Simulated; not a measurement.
**Geometry relaxation of Cu (part 1 of 3)**

- system: Cu (slab, 28 atoms in the cell)
- method: DFT PBE+D3(BJ), scalar-relativistic, plane waves, PAW, no spin polarisation

The structure derives from an entry of the Crystallography Open Database. The input holds or restrains some coordinates.

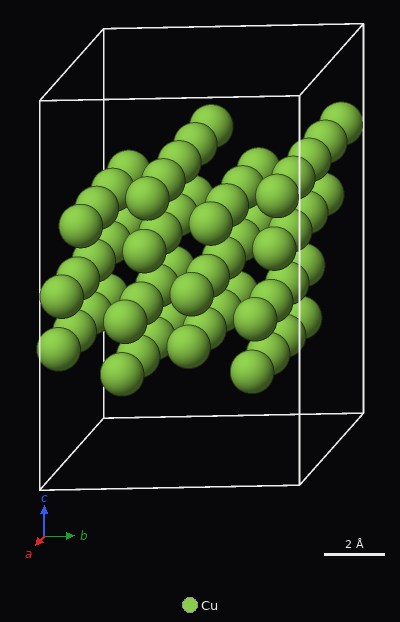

The structure as given in the input (spheres-only view of the 2 × 1 repeat of the cell, with the vacuum cut short, seen slightly off an axis). An atom can appear more than once, as a periodic image.

### Input file
```yaml
crystal:
  lattice:
    - [5.0393683997, 0.0, 0.0]
    - [-2.5196841998, 8.356847081, 0.0]
    - [0.0, 0.0, 23.4463817167]
  atoms:
    - { symbol: Cu, position: [0.1363636364, 0.7727272727, 0.362529285] }
    - { symbol: Cu, position: [0.1363636364, 0.2727272727, 0.362529285] }
    - { symbol: Cu, position: [0.6363636364, 0.7727272727, 0.362529285] }
    - { symbol: Cu, position: [0.6363636364, 0.2727272727, 0.362529285] }
    - { symbol: Cu, position: [0.2727272727, 0.5454545455, 0.4083528567] }
    - { symbol: Cu, position: [0.2727272727, 0.0454545455, 0.4083528567] }
    - { symbol: Cu, position: [0.7727272727, 0.5454545455, 0.4083528567] }
    - { symbol: Cu, position: [0.7727272727, 0.0454545455, 0.4083528567] }
    - { symbol: Cu, position: [0.4090909091, 0.3181818182, 0.4541764283] }
    - { symbol: Cu, position: [0.4090909091, 0.8181818182, 0.4541764283] }
    - { symbol: Cu, position: [0.9090909091, 0.3181818182, 0.4541764283] }
    - { symbol: Cu, position: [0.9090909091, 0.8181818182, 0.4541764283] }
    - { symbol: Cu, position: [0.5454545455, 0.0909090909, 0.5] }
    - { symbol: Cu, position: [0.5454545455, 0.5909090909, 0.5] }
    - { symbol: Cu, position: [0.0454545455, 0.0909090909, 0.5] }
    - { symbol: Cu, position: [0.0454545455, 0.5909090909, 0.5] }
    - { symbol: Cu, position: [0.6818181818, 0.8636363636, 0.5458235717] }
    - { symbol: Cu, position: [0.6818181818, 0.3636363636, 0.5458235717] }
    - { symbol: Cu, position: [0.1818181818, 0.8636363636, 0.5458235717] }
    - { symbol: Cu, position: [0.1818181818, 0.3636363636, 0.5458235717] }
    - { symbol: Cu, position: [0.8181818182, 0.6363636364, 0.5916471433] }
    - { symbol: Cu, position: [0.8181818182, 0.1363636364, 0.5916471433] }
    - { symbol: Cu, position: [0.3181818182, 0.6363636364, 0.5916471433] }
    - { symbol: Cu, position: [0.3181818182, 0.1363636364, 0.5916471433] }
    - { symbol: Cu, position: [0.9545454545, 0.4090909091, 0.637470715] }
    - { symbol: Cu, position: [0.9545454545, 0.9090909091, 0.637470715] }
    - { symbol: Cu, position: [0.4545454545, 0.4090909091, 0.637470715] }
    - { symbol: Cu, position: [0.4545454545, 0.9090909091, 0.637470715] }
basis:
  ecutwfc: 420
kpoints:
  mp_grid: { grid: [6, 4, 1] }
hamiltonian:
  xc: pbe
  dispersion: d3bj
scf:
  occupations: { method: gaussian, width: 0.1 }
output:
  forces: true
  eigenvalues: true
  write_density: true
  write_potential: true
  elf: true
  volumetric_format: npy
relax:
  adjacent_minimum: "off"
  f_tol: 0.03
  max_steps: 70
  constraints: [{ sites: [0, 1, 2, 3, 4, 5, 6, 7, 8, 9, 10, 11] }]
efield:
  axis: 3
  dipole_correction: true
```

Launch command:
```bash
dft run input.yaml --threads 8 --pin off --max-ram 22528MiB --backend cpu --events-out ev --progress --plain --runs-dir out
```

### Log
```
Warning: crystal.symmetry: narrowed to the stabiliser of the k-point mesh — unitary ops 8 → 4; excluded 4 operations that carry a point of the 6×4×1 mesh (shift [0, 0, 0]) off the mesh (the run samples exactly the mesh kpoints.mp_grid names, as under crystal.symmetry.detect: false, and its converged state has the mesh's symmetry, not the crystal's; ε∞, the Born charges and the force constants of a linear response (`dielectric:` by the response, `phonons.method: dfpt`) are averaged over those of the crystal's operations that the state keeps within a tolerance, where `mesh_tensors`, `unaveraged_element` or `gamma_mean_max_change_ev_ang2` stands beside them; a row that `dielectric.field_direction` solves alone is averaged likewise, with nothing beside; a Γ-centred mesh of equal divisions is mapped onto itself by every operation and keeps the whole group, as does a half-shifted one under kpoints.further_shifts: images)
Engine: dft, aarch64-unknown-linux-gnu
Pseudopotentials: kind: paw
Pseudopotential: Cu, paw, valence charge 19, recommended cutoff 420 eV (normal), Cu.paw
Functional definition: PBE
  parameter kappa = 0.804
  parameter beta = 0.06672455060314922
  exchange = pbe_x(kappa = kappa, mu = beta*pi^2/3)
  correlation = pbe_c(beta = beta)
Crystal: 28 atoms, lattice volume = 987.403 Å³
Basis set: ecut = 420 eV, 19325 PW (Γ), exchange–correlation on 72×120×320 points (8 copies of the dense FFT grid, shifted against one another)
Bands: 320, of which v1, the nominal top of the filled ones, is band 266 counted from 1 (265 counted from 0)
Symmetry: 4 space group operations
k-points: 14 of 24 (time reversal used)
Non-local potential: Cu, projectors of the file, l = 0: 3, l = 1: 2, l = 2: 3, l = 3: 1
PAW form: soft (Blöchl's): semilocal exchange-correlation on the pseudo side does not see the compensation charge
PAW one-centre angular grid: Cu, 590 points (default); XC on 64 Gauss nodes
Initial density: superposition of atomic densities (neutral atoms: chi_scale 0, normalization atom), corrected by the library's trained network
Initial wavefunctions: pseudopotential atomic-orbital guess
Functional: x = pbe(κ = 0.804, μ = 0.2195149727645171), c = pbe(β = 0.06672455060314922)
SCF iter   1: F=—  HF=-185507.992217 eV  |F-HF|=—  |Δ(HF+E_count)|=         —  Δρ=1.43e-3  dr2=1.41e-1  ethr=1.77e-3  p=0.000 e·Å  D=2.14e-13 V/Å  ΔV_dip=-0.00 eV  dr2_dipole=2.81e-8  V_vac-E_F(+/−)=4.29/4.29 eV  ⟨swp⟩=6.7  Hψ=17937  notcnv=0  defer=353
efield: sawtooth ramp at fractional position 0.9500 (placed from the atoms, in the widest stretch of the axis that holds none; the zero of the levels goes with the place), width 0.1000; the density the first Hamiltonian is built on has a dipole p = 0.000 e·Å; the dipole correction subtracts the counter field D = 2.14e-13 V/Å, which shifts the + side's vacuum level by -0.00 eV against the − side's; the planar-averaged density in the ramp window peaks in size at 6.3e-6 e/Å³
preconditioner: auto → LDOS  [metal: Δε(μ)=0.014 eV  Ē_g=8.044 eV  σ=0.100 eV  W_gap=0.08  n_scr=236 (ndim 8)  ℏωp=20.7 eV  f_vac=0.622  D(μ)=11.82/eV (n_scr^D=48)  β→1.0]
SCF iter   2: F=—  HF=-185508.043334 eV  |F-HF|=—  |Δ(HF+E_count)|=   5.11e-2  Δρ=3.87e-3  dr2=9.10e-2  ethr=2.64e-5  p=0.000 e·Å  D=2.47e-6 V/Å  ΔV_dip=-0.00 eV  dr2_dipole=8.95e-12  V_vac-E_F(+/−)=4.41/4.41 eV  ⟨swp⟩=2.6  Hψ=9048  notcnv=0  defer=493
SCF iter   3: F=—  HF=-185508.025414 eV  |F-HF|=—  |Δ(HF+E_count)|=   1.79e-2  Δρ=5.09e-4  dr2=3.49e-3  ethr=1.71e-5  p=-0.000 e·Å  D=-2.09e-6 V/Å  ΔV_dip=0.00 eV  dr2_dipole=2.09e-8  V_vac-E_F(+/−)=4.41/4.41 eV  ⟨swp⟩=2.0  Hψ=5923  notcnv=0  defer=493
SCF iter   4: F=—  HF=-185508.025832 eV  |F-HF|=—  |Δ(HF+E_count)|=   4.18e-4  Δρ=6.74e-4  dr2=4.52e-3  ethr=6.56e-7  p=-0.000 e·Å  D=-1.45e-6 V/Å  ΔV_dip=0.00 eV  dr2_dipole=1.37e-8  V_vac-E_F(+/−)=4.42/4.42 eV  ⟨swp⟩=2.9  Hψ=7834  notcnv=0  defer=493
SCF iter   5: F=—  HF=-185508.025579 eV  |F-HF|=—  |Δ(HF+E_count)|=   2.53e-4  Δρ=3.48e-4  dr2=8.32e-4  ethr=6.56e-7  p=-0.000 e·Å  D=-5.20e-7 V/Å  ΔV_dip=0.00 eV  dr2_dipole=2.79e-8  V_vac-E_F(+/−)=4.44/4.44 eV  ⟨swp⟩=2.0  Hψ=5910  notcnv=0  defer=493
SCF iter   6: F=—  HF=-185508.025499 eV  |F-HF|=—  |Δ(HF+E_count)|=   7.96e-5  Δρ=8.46e-5  dr2=5.84e-5  ethr=1.56e-7  p=-0.000 e·Å  D=-1.27e-7 V/Å  ΔV_dip=0.00 eV  dr2_dipole=8.29e-11  V_vac-E_F(+/−)=4.45/4.45 eV  ⟨swp⟩=2.1  Hψ=5854  notcnv=0  defer=493
SCF iter   7: F=-185508.025541 eV  HF=-185508.025528 eV  |F-HF|=1.23e-5  |Δ(HF+E_count)|=   2.90e-5  Δρ=3.77e-5  dr2=1.08e-5  ethr=4.23e-9  p=-0.000 e·Å  D=-1.10e-6 V/Å  ΔV_dip=0.00 eV  dr2_dipole=3.87e-9  V_vac-E_F(+/−)=4.45/4.45 eV  ⟨swp⟩=25.1  Hψ=54202  notcnv=0
SCF 1 converged in 7 iterations: F = -185508.025541 eV  dr2 = 1.08e-5
  greatest PAW one-centre occupation: 1.000 electrons in one spin orbital (limit 2), on the Cu atom at site 3 (counted from 0), in its partial waves of l = 0
relax step   1: F+E_penalty+E_count = -185508.02554077 eV  Δ(F+E_penalty+E_count) = +0.000e0 eV  max|allowed force component| = 3.521e-1 eV/Å  Δτ_max = 0.0000 Å  (7 SCF iters, dr2 threshold 2.25e-5 eV, accepted)
Initial density: handed on by an earlier stage of this run
Initial wavefunctions: those handed on with the density
iter 1 solved again at ethr=3.04e-6 eV; its pass at ethr=3.10e-3 eV (dr2=1.62e-2 eV) is discarded
SCF iter   1: F=—  HF=-185508.080966 eV  |F-HF|=—  |Δ(HF+E_count)|=         —  Δρ=1.79e-3  dr2=1.65e-2  ethr=3.04e-6  p=-0.000 e·Å  D=-9.99e-7 V/Å  ΔV_dip=0.00 eV  dr2_dipole=3.07e-4  V_vac-E_F(+/−)=4.45/4.45 eV  ⟨swp⟩=2.9  Hψ=12773  notcnv=0  defer=627
efield: sawtooth ramp at fractional position 0.9500 (handed on by an earlier solve), width 0.1000; the density the first Hamiltonian is built on has a dipole p = -0.000 e·Å; the dipole correction subtracts the counter field D = -9.99e-7 V/Å, which shifts the + side's vacuum level by +0.00 eV against the − side's; the planar-averaged density in the ramp window peaks in size at 6.6e-7 e/Å³
preconditioner: auto → LDOS  [metal: Δε(μ)=0.026 eV  Ē_g=8.115 eV  σ=0.100 eV  W_gap=0.15  n_scr=236 (ndim 8)  ℏωp=20.7 eV  f_vac=0.622  D(μ)=11.63/eV (n_scr^D=48)  β→1.0]
SCF iter   2: F=—  HF=-185508.074501 eV  |F-HF|=—  |Δ(HF+E_count)|=   6.46e-3  Δρ=1.03e-3  dr2=8.87e-3  ethr=3.04e-6  p=-0.004 e·Å  D=-8.22e-4 V/Å  ΔV_dip=0.02 eV  dr2_dipole=5.80e-4  V_vac-E_F(+/−)=4.47/4.45 eV  ⟨swp⟩=2.0  Hψ=7198  notcnv=0  defer=627
SCF iter   3: F=—  HF=-185508.074098 eV  |F-HF|=—  |Δ(HF+E_count)|=   4.03e-4  Δρ=1.06e-3  dr2=6.70e-3  ethr=1.67e-6  p=-0.002 e·Å  D=-3.49e-4 V/Å  ΔV_dip=0.01 eV  dr2_dipole=9.06e-6  V_vac-E_F(+/−)=4.46/4.45 eV  ⟨swp⟩=2.0  Hψ=7256  notcnv=0  defer=627
SCF iter   4: F=—  HF=-185508.072780 eV  |F-HF|=—  |Δ(HF+E_count)|=   1.32e-3  Δρ=2.24e-4  dr2=3.37e-4  ethr=1.26e-6  p=-0.003 e·Å  D=-5.74e-4 V/Å  ΔV_dip=0.01 eV  dr2_dipole=9.72e-8  V_vac-E_F(+/−)=4.47/4.45 eV  ⟨swp⟩=2.0  Hψ=6307  notcnv=0  defer=627
SCF iter   5: F=—  HF=-185508.072765 eV  |F-HF|=—  |Δ(HF+E_count)|=   1.57e-5  Δρ=1.56e-4  dr2=1.39e-4  ethr=6.33e-8  p=-0.004 e·Å  D=-6.43e-4 V/Å  ΔV_dip=0.02 eV  dr2_dipole=7.72e-9  V_vac-E_F(+/−)=4.47/4.45 eV  ⟨swp⟩=2.4  Hψ=6833  notcnv=0  defer=627
SCF iter   6: F=-185508.072738 eV  HF=-185508.072738 eV  |F-HF|=8.34e-8  |Δ(HF+E_count)|=   2.65e-5  Δρ=1.78e-5  dr2=3.66e-6  ethr=1.46e-9  p=-0.004 e·Å  D=-6.63e-4 V/Å  ΔV_dip=0.02 eV  dr2_dipole=8.21e-7  V_vac-E_F(+/−)=4.47/4.45 eV  ⟨swp⟩=19.2  Hψ=45823  notcnv=0
SCF 2 converged in 6 iterations: F = -185508.072738 eV  dr2 = 3.66e-6
relax step   2: F+E_penalty+E_count = -185508.07273811 eV  Δ(F+E_penalty+E_count) = -4.720e-2 eV  max|allowed force component| = 2.455e-1 eV/Å  Δτ_max = 0.0286 Å  (6 SCF iters, dr2 threshold 7.75e-6 eV, accepted)
SCF iter   1: F=—  HF=-185508.159538 eV  |F-HF|=—  |Δ(HF+E_count)|=         —  Δρ=4.12e-3  dr2=8.73e-2  ethr=1.64e-4  p=-0.004 e·Å  D=-6.62e-4 V/Å  ΔV_dip=0.02 eV  dr2_dipole=4.42e-6  V_vac-E_F(+/−)=4.47/4.45 eV  ⟨swp⟩=4.2  Hψ=9037  notcnv=0  defer=624
efield: sawtooth ramp at fractional position 0.9500 (handed on by an earlier solve), width 0.1000; the density the first Hamiltonian is built on has a dipole p = -0.004 e·Å; the dipole correction subtracts the counter field D = -6.62e-4 V/Å, which shifts the + side's vacuum level by +0.02 eV against the − side's; the planar-averaged density in the ramp window peaks in size at 6.9e-6 e/Å³
preconditioner: auto → LDOS  [metal: Δε(μ)=0.015 eV  Ē_g=8.114 eV  σ=0.100 eV  W_gap=0.08  n_scr=236 (ndim 8)  ℏωp=20.7 eV  f_vac=0.622  D(μ)=11.67/eV (n_scr^D=48)  β→1.0]
SCF iter   2: F=—  HF=-185508.126195 eV  |F-HF|=—  |Δ(HF+E_count)|=   3.33e-2  Δρ=2.66e-3  dr2=6.47e-2  ethr=1.64e-5  p=-0.013 e·Å  D=-2.47e-3 V/Å  ΔV_dip=0.06 eV  dr2_dipole=6.76e-3  V_vac-E_F(+/−)=4.52/4.46 eV  ⟨swp⟩=2.0  Hψ=8566  notcnv=0  defer=624
SCF iter   3: F=—  HF=-185508.123232 eV  |F-HF|=—  |Δ(HF+E_count)|=   2.96e-3  Δρ=2.59e-3  dr2=3.81e-2  ethr=1.22e-5  p=-0.008 e·Å  D=-1.54e-3 V/Å  ΔV_dip=0.04 eV  dr2_dipole=2.27e-5  V_vac-E_F(+/−)=4.49/4.45 eV  ⟨swp⟩=2.0  Hψ=7299  notcnv=0  defer=624
SCF iter   4: F=—  HF=-185508.115538 eV  |F-HF|=—  |Δ(HF+E_count)|=   7.69e-3  Δρ=3.17e-4  dr2=9.37e-4  ethr=7.17e-6  p=-0.012 e·Å  D=-2.17e-3 V/Å  ΔV_dip=0.05 eV  dr2_dipole=1.55e-4  V_vac-E_F(+/−)=4.50/4.45 eV  ⟨swp⟩=2.0  Hψ=6344  notcnv=0  defer=624
SCF iter   5: F=—  HF=-185508.115418 eV  |F-HF|=—  |Δ(HF+E_count)|=   1.20e-4  Δρ=3.68e-4  dr2=8.87e-4  ethr=1.76e-7  p=-0.013 e·Å  D=-2.44e-3 V/Å  ΔV_dip=0.06 eV  dr2_dipole=5.79e-5  V_vac-E_F(+/−)=4.50/4.45 eV  ⟨swp⟩=3.0  Hψ=9404  notcnv=0  defer=624
SCF iter   6: F=—  HF=-185508.115269 eV  |F-HF|=—  |Δ(HF+E_count)|=   1.49e-4  Δρ=4.70e-5  dr2=6.63e-5  ethr=1.67e-7  p=-0.014 e·Å  D=-2.50e-3 V/Å  ΔV_dip=0.06 eV  dr2_dipole=2.66e-5  V_vac-E_F(+/−)=4.51/4.45 eV  ⟨swp⟩=2.0  Hψ=5905  notcnv=0  defer=624
SCF iter   7: F=—  HF=-185508.115282 eV  |F-HF|=—  |Δ(HF+E_count)|=   1.33e-5  Δρ=5.11e-5  dr2=2.29e-5  ethr=1.25e-8  p=-0.014 e·Å  D=-2.61e-3 V/Å  ΔV_dip=0.06 eV  dr2_dipole=3.81e-6  V_vac-E_F(+/−)=4.51/4.45 eV  ⟨swp⟩=2.0  Hψ=5991  notcnv=0  defer=624
SCF iter   8: F=-185508.115281 eV  HF=-185508.115282 eV  |F-HF|=1.45e-6  |Δ(HF+E_count)|=   3.45e-7  Δρ=2.20e-5  dr2=3.62e-6  ethr=7.08e-10  p=-0.014 e·Å  D=-2.64e-3 V/Å  ΔV_dip=0.06 eV  dr2_dipole=4.60e-7  V_vac-E_F(+/−)=4.51/4.45 eV  ⟨swp⟩=19.4  Hψ=43801  notcnv=0
SCF 3 converged in 8 iterations: F = -185508.115281 eV  dr2 = 3.62e-6
relax step   3: F+E_penalty+E_count = -185508.11528083 eV  Δ(F+E_penalty+E_count) = -4.254e-2 eV  max|allowed force component| = 9.688e-3 eV/Å  Δτ_max = 0.0645 Å  (8 SCF iters, dr2 threshold 3.77e-6 eV, accepted)
iter 1 solved again at ethr=6.82e-10 eV; its pass at ethr=3.10e-3 eV (dr2=3.63e-6 eV) is discarded
SCF iter   1: F=—  HF=-185508.115298 eV  |F-HF|=—  |Δ(HF+E_count)|=         —  Δρ=2.20e-5  dr2=3.63e-6  ethr=6.82e-10  p=-0.014 e·Å  D=-2.64e-3 V/Å  ΔV_dip=0.06 eV  dr2_dipole=4.63e-7  V_vac-E_F(+/−)=4.51/4.45 eV  ⟨swp⟩=1.0  Hψ=10416  notcnv=0
efield: sawtooth ramp at fractional position 0.9500 (handed on by an earlier solve), width 0.1000; the density the first Hamiltonian is built on has a dipole p = -0.014 e·Å; the dipole correction subtracts the counter field D = -2.64e-3 V/Å, which shifts the + side's vacuum level by +0.06 eV against the − side's; the planar-averaged density in the ramp window peaks in size at 6.7e-6 e/Å³
preconditioner: auto → LDOS  [metal: Δε(μ)=0.018 eV  Ē_g=8.127 eV  σ=0.100 eV  W_gap=0.10  n_scr=236 (ndim 8)  ℏωp=20.7 eV  f_vac=0.622  D(μ)=11.63/eV (n_scr^D=48)  β→1.0]
SCF iter   2: F=—  HF=-185508.115287 eV  |F-HF|=—  |Δ(HF+E_count)|=   1.05e-5  Δρ=5.43e-5  dr2=1.63e-5  ethr=6.82e-10  p=-0.014 e·Å  D=-2.65e-3 V/Å  ΔV_dip=0.06 eV  dr2_dipole=2.90e-9  V_vac-E_F(+/−)=4.51/4.45 eV  ⟨swp⟩=2.5  Hψ=7579  notcnv=0
SCF iter   3: F=—  HF=-185508.115284 eV  |F-HF|=—  |Δ(HF+E_count)|=   2.61e-6  Δρ=1.36e-5  dr2=1.22e-6  ethr=6.82e-10  p=-0.015 e·Å  D=-2.67e-3 V/Å  ΔV_dip=0.06 eV  dr2_dipole=1.01e-7  V_vac-E_F(+/−)=4.51/4.45 eV  ⟨swp⟩=2.3  Hψ=7435  notcnv=0
SCF iter   4: F=—  HF=-185508.115284 eV  |F-HF|=—  |Δ(HF+E_count)|=   4.18e-8  Δρ=7.30e-6  dr2=3.46e-7  ethr=2.30e-10  p=-0.015 e·Å  D=-2.67e-3 V/Å  ΔV_dip=0.06 eV  dr2_dipole=1.35e-8  V_vac-E_F(+/−)=4.51/4.45 eV  ⟨swp⟩=2.0  Hψ=6685  notcnv=0
iter 5 did not close the SCF: its close was put off until two iterations running show no level that it waits for move by more than its bar (scf_convergence_deferred on its scf_iter line)
SCF iter   5: F=-185508.115284 eV  HF=-185508.115284 eV  |F-HF|=3.16e-8  |Δ(HF+E_count)|=   4.39e-8  Δρ=1.01e-6  dr2=1.12e-8  ethr=1.88e-11  p=-0.015 e·Å  D=-2.67e-3 V/Å  ΔV_dip=0.06 eV  dr2_dipole=3.21e-9  V_vac-E_F(+/−)=4.51/4.45 eV  ⟨swp⟩=12.9  Hψ=35323  notcnv=0
iter 6 did not close the SCF: its close was put off until two iterations running show no level that it waits for move by more than its bar (scf_convergence_deferred on its scf_iter line)
SCF iter   6: F=-185508.115284 eV  HF=-185508.115284 eV  |F-HF|=2.36e-9  |Δ(HF+E_count)|=   3.64e-8  Δρ=6.79e-7  dr2=3.35e-9  ethr=2.10e-12  p=-0.015 e·Å  D=-2.67e-3 V/Å  ΔV_dip=0.06 eV  dr2_dipole=3.49e-10  V_vac-E_F(+/−)=4.51/4.45 eV  ⟨swp⟩=8.9  Hψ=28861  notcnv=0
SCF iter   7: F=-185508.115284 eV  HF=-185508.115284 eV  |F-HF|=2.39e-9  |Δ(HF+E_count)|=   3.64e-9  Δρ=2.12e-7  dr2=4.96e-10  ethr=1.00e-12  p=-0.015 e·Å  D=-2.67e-3 V/Å  ΔV_dip=0.06 eV  dr2_dipole=6.71e-12  V_vac-E_F(+/−)=4.51/4.45 eV  ⟨swp⟩=8.4  Hψ=27943  notcnv=0
SCF 4 converged in 7 iterations: F = -185508.115284 eV  dr2 = 4.96e-10
relax step   4: F+E_penalty+E_count = -185508.11528444 eV  Δ(F+E_penalty+E_count) = -3.607e-6 eV  max|allowed force component| = 9.610e-3 eV/Å  Δτ_max = 0.0000 Å  (7 SCF iters, accepted)
```

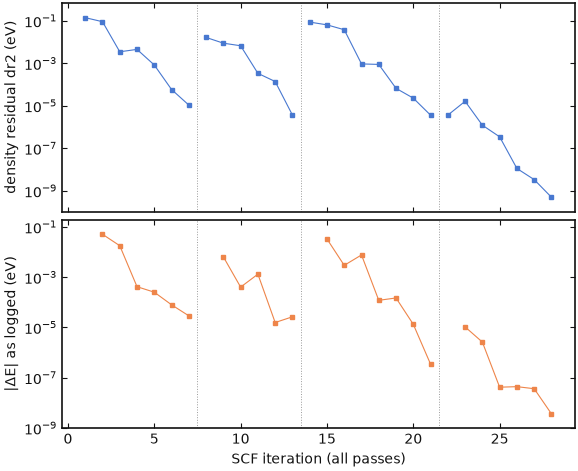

Convergence of the self-consistent field: density residual dr2 and size of the energy change against the SCF iteration. The dotted lines part the SCF passes of the relaxation: geometry steps, rejected trials and re-solves on a re-selected basis. The passes take 7, 6, 8 and 7 iterations.

A run of the PBE+D3(BJ) relaxation behind this (28 atoms in its input) took 8.4 min on 8 threads of AMD EPYC 7R43 (Zen 3), with a peak memory of 11 GiB. The host was shared with other jobs. The program was a development build.
